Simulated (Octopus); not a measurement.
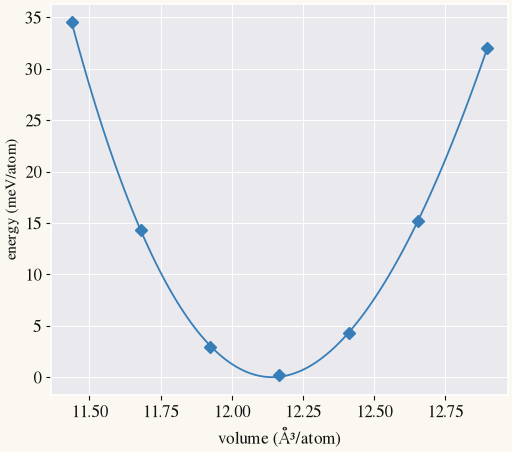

Plotted: energy against volume for ZrN, space group Fm-3m (No. 225).

Cell as given: a = 3.253 Å, b = 3.253 Å, c = 3.253 Å, α = 60.00°, β = 60.00°, γ = 60.00°; 2 atoms.

Computed with Octopus 16.4: DFT on a real-space grid with pseudopotentials, no spin polarisation; energies at scaled volumes of the given cell, shape and fractions fixed, counted from the fit's minimum, third-order Birch-Murnaghan fit. Level: PBE.

k mesh 10×10×10; occupations Fermi–Dirac; smearing width 0.05 eV; potentials pseudodojo_pbe; program settings grid points 25,25,25.

This calculation gives: equilibrium volume 12.14 Å³/atom and bulk modulus 243 GPa.

Now N is replaced by C on all its sites, which gives ZrC in the same structure. What happens?

The equilibrium volume rises from 12.14 to 13.07 Å³/atom (+7.7 %) and the bulk modulus falls from 243 to 218 GPa (−10 %).

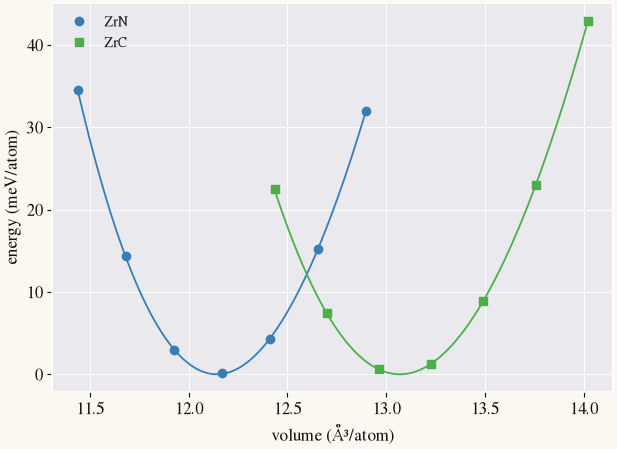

The two results together.

V0 and the bulk modulus come from third-order Birch–Murnaghan fits.

Run times: 16 timed runs behind this (PBE equation of state; inputs of 2 atoms) needed 3.7 to 28 min of wall time each (median 3.9 min), on one thread of Arm Neoverse V2. The hosts were shared with other jobs, which can slow a run.
